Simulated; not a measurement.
ZnCl₂: several calculations on one system

**1. Relaxation**

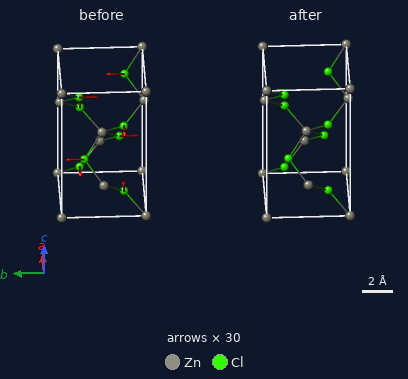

The structure of a crystal of ZnCl$_{2}$ (set up in I-42d) before (left) and after (right) a relaxation, at one scale. The red arrows give the displacements (the part carried along by the change of the cell is left out), 30 times their true length.

A ball-and-stick model of the conventional cell (2 times the calculation's cell), seen from a free direction. Lengths and directions refer to the drawn axes.

Case: volume × 0.94, shape and atoms relaxed.

These are results of DFT PBE, scalar-relativistic, plane waves, PAW, not measurements.

Input
```yaml
crystal:
  lattice:
    - [-2.862766003, 2.862766003, 4.9621375774]
    - [2.862766003, -2.862766003, 4.9621375774]
    - [2.862766003, 2.862766003, -4.9621375774]
  atoms:
    - { symbol: Zn, position: [0.0, 0.0, 0.0] }
    - { symbol: Zn, position: [0.75, 0.25, 0.5] }
    - { symbol: Cl, position: [0.375, 0.3442975778, 0.4692975778] }
    - { symbol: Cl, position: [0.6557024222, 0.125, 0.0307024222] }
    - { symbol: Cl, position: [0.875, 0.9057024222, 0.5307024222] }
    - { symbol: Cl, position: [0.0942975778, 0.625, -0.0307024222] }
basis:
  ecutwfc: 420
kpoints:
  mp_grid: { grid: [6, 6, 6] }
hamiltonian:
  xc: pbe
scf:
  occupations: { method: gaussian, width: 0.02 }
output:
  forces: true
  stress: true
  eigenvalues: true
  write_density: true
  write_potential: true
  elf: true
  volumetric_format: npy
relax:
  adjacent_minimum: "off"
  f_tol: 0.01
  max_steps: 30
  cell: { stress_tol: 0.1, fix: [volume] }
```

Run as
```bash
dft run input.yaml --threads 1 --pin off --max-ram 2560MiB --backend cpu --events-out ev --progress --plain --runs-dir out
```

### Describe what moved and what it gained.

After 5 accepted moves (6 points after the start) the energy has fallen by 3.0 meV per atom. Largest force component: 0.21 eV/Å at the start, 0.0033 eV/Å at the end. The pressure goes from 1.59 to 0.49 GPa. The SCF was repeated once at an unchanged geometry on a basis and grid sized afresh for the cell, which shifted the energy by less than 0.05 meV per atom at most. The largest moves relative to the cell, 0.044 Å, are those of Cl3, Cl4, Cl5 and Cl6. Cl3 goes along +a. Zn stays in place. The drawn cell changes at constant volume: a = b 5.726 → 5.661 Å (−1.1 %), c 9.924 → 10.151 Å (+2.3 %). Some distances before and after: Zn1–Cl3 2.273 → 2.295 Å. The space group stays I-42d (No. 122).

**2. Relaxation**

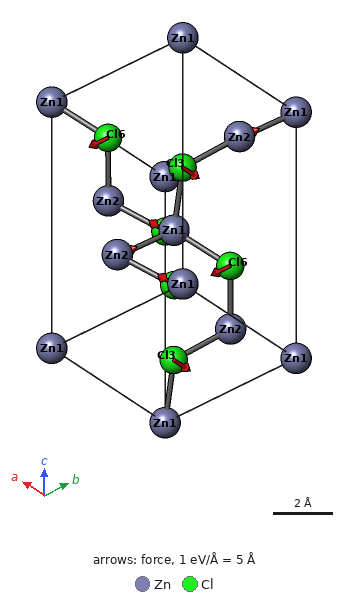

Starting geometry of crystalline ZnCl2 (set up in I-42d) with the computed forces as red arrows. Style: ball-and-stick. Shown: the conventional cell (2 times the calculation's cell), from a free direction. Lengths and directions refer to the drawn axes.

Case: volume × 1.03, shape and atoms relaxed.

The calculation used an electronic-structure code, DFT PBE, scalar-relativistic, plane waves, PAW.

The input:
```yaml
crystal:
  lattice:
    - [-2.9553488041, 2.9553488041, 5.1019051804]
    - [2.9553488041, -2.9553488041, 5.1019051804]
    - [2.9553488041, 2.9553488041, -5.1019051804]
  atoms:
    - { symbol: Zn, position: [0.0, 0.0, 0.0] }
    - { symbol: Zn, position: [0.75, 0.25, 0.5] }
    - { symbol: Cl, position: [0.375, 0.3379660761, 0.4629660761] }
    - { symbol: Cl, position: [0.6620339239, 0.125, 0.0370339239] }
    - { symbol: Cl, position: [0.875, 0.9120339239, 0.5370339239] }
    - { symbol: Cl, position: [0.0879660761, 0.625, -0.0370339239] }
basis:
  ecutwfc: 420
kpoints:
  mp_grid: { grid: [6, 6, 6] }
hamiltonian:
  xc: pbe
scf:
  occupations: { method: gaussian, width: 0.02 }
output:
  forces: true
  stress: true
  eigenvalues: true
relax:
  adjacent_minimum: "off"
  f_tol: 0.01
  max_steps: 30
  cell: { stress_tol: 0.1, fix: [volume] }
```

Command:
```bash
dft run input.yaml --threads 1 --pin off --max-ram 2560MiB --backend cpu --events-out ev --progress --plain --runs-dir out
```

> Is this structure relaxed? If not, where do the atoms go?

It isn't relaxed: the largest force vector, on Cl atoms, is 0.18 eV/Å. The atoms end up moving mostly along the starting forces (cosine between the two patterns 1.00). Over 4 accepted moves (5 points after the start) the energy falls by 15.2 meV per cell of the calculation. The largest force component goes from 0.18 to 0.00013 eV/Å. Pressure: −0.97 GPa at the start and −0.10 GPa at the end. At 1 point the geometry stayed and the basis and grid were re-selected for the new cell (energy shift of less than 0.05 meV per cell of the calculation at most each time). The largest moves relative to the cell, 0.044 Å, are those of Cl3, Cl4, Cl5 and Cl6. Cl6 goes along −b. Zn stays in place. The drawn cell changes at constant volume: a = b 5.911 → 5.968 Å (+1.0 %), c 10.204 → 10.010 Å (−1.9 %). Near-neighbour distances that change, for instance: Zn1–Cl3 2.323 → 2.301 Å. The space group stays I-42d (No. 122).

**3. A change**

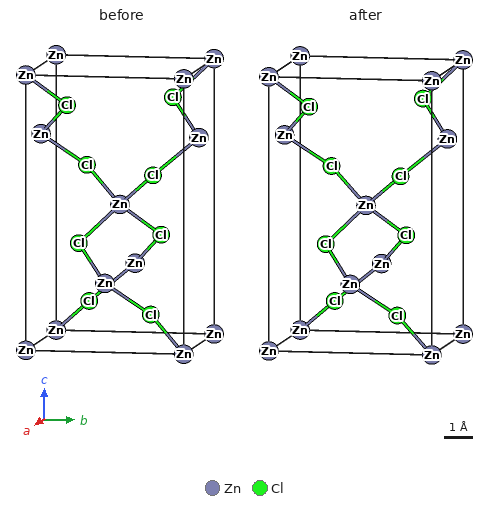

Left: a crystal of ZnCl$_{2}$ (set up in I-42d). Right: the same structure after one change, at the same scale. The picture is a ball-and-stick view of the conventional cell (2 times the calculation's cell), seen slightly off an axis. Lengths and directions refer to the drawn axes.

Level of theory: DFT PBE, scalar-relativistic, plane waves, PAW. Settings: plane-wave cutoff 420 eV; k-point mesh 6 × 6 × 6; occupations gaussian; smearing width 0.02 eV; no spin polarisation.

**What was changed?**

The volume is changed by +6.0 %. The cell's shape and the atoms are relaxed at that volume.

**What does the change do?**

Cell: a = b 5.853 → 6.038 Å (+3.2 %), c 10.104 → 10.062 Å (−0.4 %). Volume +6.0 %. The largest moves relative to the cell, 0.083 Å, are those of Cl atoms. Zn stays in place. The space group stays I-42d (No. 122). The energy rises by 1.1 meV per atom. The pressure goes from 0.0 to −0.3 GPa.

**4. A change**

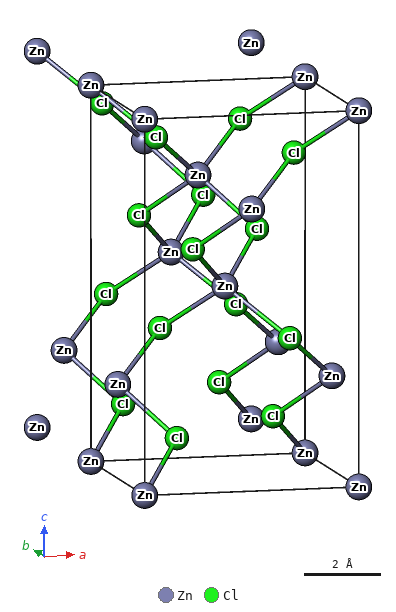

The starting point is solid ZnCl₂ (set up in I-42d). A ball-and-stick model of the conventional cell (2 times the calculation's cell), repeated 1 × 2 × 1 with one cell outlined, seen slightly off an axis. Lengths and directions refer to the drawn axes.

All numbers below come from an electronic-structure code, DFT PBE, scalar-relativistic, plane waves, PAW. Settings: plane-wave cutoff 420 eV; k-point mesh 6 × 6 × 6; occupations gaussian; smearing width 0.02 eV; no spin polarisation.

Change: The volume is changed by −3.0 %. The cell's shape and the atoms are relaxed at that volume.

What is the effect?

The energy changes by less than 1 meV per atom. Pressure: 0.0 GPa before, 0.3 GPa after. Cell: a = b 5.853 → 5.786 Å (−1.1 %), c 10.104 → 10.029 Å (−0.7 %). Volume −3.0 %. The largest moves relative to the cell, 0.037 Å, are those of Cl atoms. Zn stays in place. The space group stays I-42d (No. 122).

Wall time of the runs with 6 atoms in the input, where recorded: PBE fixed-volume relaxation (4 runs), 79 s to 2.4 min each; PBE single point, 4 min. They ran on one thread (processor not recorded). The times give a sense of scale, and aren't a controlled comparison. The program was a development build.
